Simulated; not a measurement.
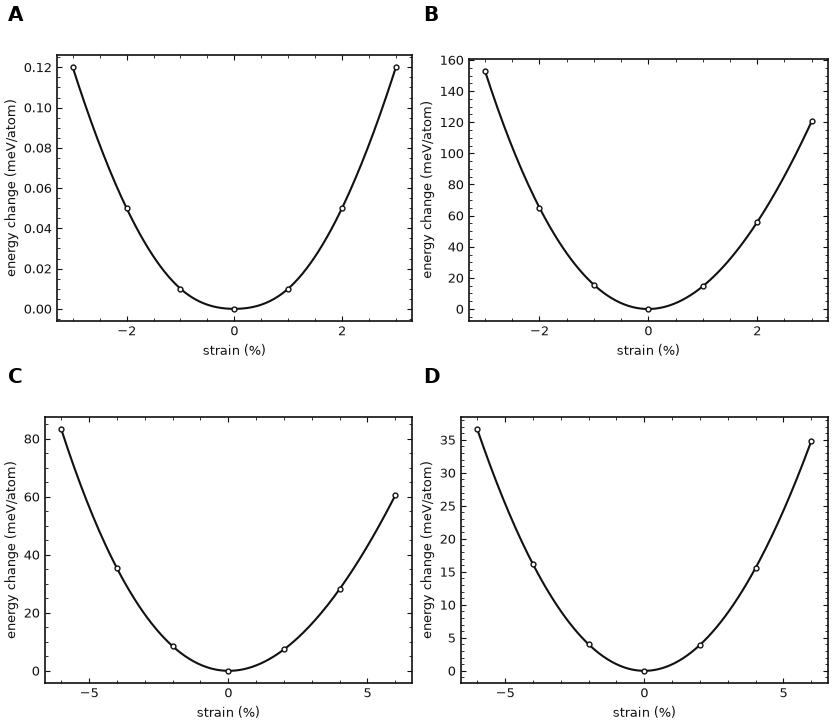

Each panel shows the energy change against strain for one of these solids: AlGaN₂, P-4m2 (No. 115), 10.9 Å³/atom, strain kind clamped c; C, Fmmm (No. 69), 9.3 Å³/atom, strain kind shear ca; Ge, Fd-3m (No. 227), 22.8 Å³/atom, strain kind biaxial ab; Ir, Fm-3m (No. 225), 14.2 Å³/atom, strain kind isotropic.

Computed with an electronic-structure code: energy, stress and cell of a relaxed crystal along a series of strains, atoms and what the cell freedom names relaxed within the symmetry; stress is positive in compression; plane waves with PAW datasets, Γ-centred k mesh; energies extrapolated to zero smearing. Level: r2SCAN, no spin polarisation.

> Match the panels to the solids.

A is C (energy change from 0.00 meV/atom to 0.12 meV/atom); B is Ir (energy change from 0 meV/atom to 153 meV/atom); C is Ge (energy change from 0.00 meV/atom to 83.23 meV/atom); D is AlGaN₂ (energy change from 0.00 meV/atom to 36.60 meV/atom).

For C, limits of the calculation: given cell holds a small stress on this mesh.

For Ge, limits of the calculation: a crossing between the sampled k points may be missed; the gap is small or closes, and spin-orbit coupling could change it; narrow smearing for a metal.

Run times: 28 timed runs behind this (inputs of 2 to 8 atoms) needed 9.5 s to 2.4 min of wall time each (median 38 s), on one thread of Intel Xeon Platinum 8259CL (Skylake/Cascade Lake) or Intel Xeon Platinum 8375C (Ice Lake). The hosts were shared, and the program was a development build.
